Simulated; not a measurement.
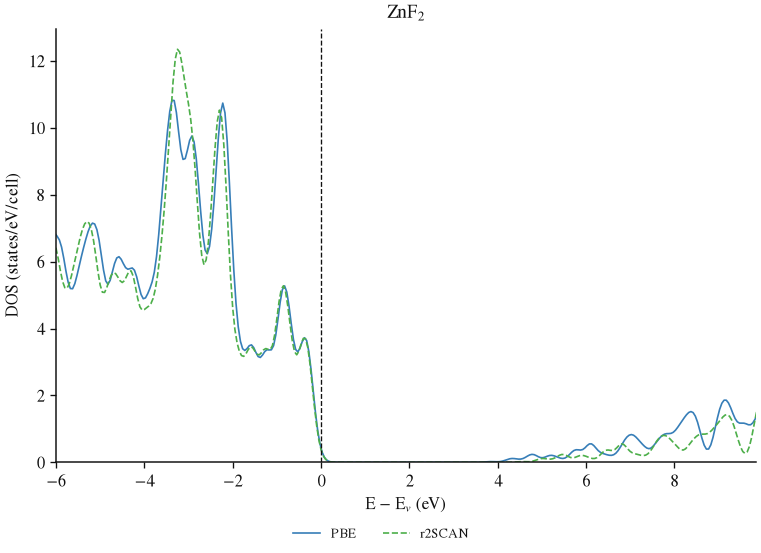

Total densities of states of ZnF₂, space group P4_2/mnm, 6 atoms in the cell, hydrostatic strain −5.8%, by two methods on the same cell. The curves are built from the levels of the k mesh with Gaussians 0.3 eV wide, which also blur the band edges. Each is counted from its own valence-band top.

**How do the methods compare?**

PBE gives a gap of 3.85 eV and r2SCAN gives a gap of 4.55 eV.

Settings. PBE: DFT, PBE, plane waves, PAW, no spin polarisation, 6×6×8 k mesh, 420 eV cutoff, Fermi-Dirac smearing of 0.02 eV. r2SCAN: DFT, r2SCAN, plane waves, PAW, no spin polarisation, 6×6×8 k mesh, 500 eV cutoff.

Of two timed runs behind this (inputs of 6 atoms), the shorter took 1.7 s of wall time and the longer 4.4 s, on 4 threads of Arm Neoverse V1. The hosts were shared, so the times are rough. The program was a development build.
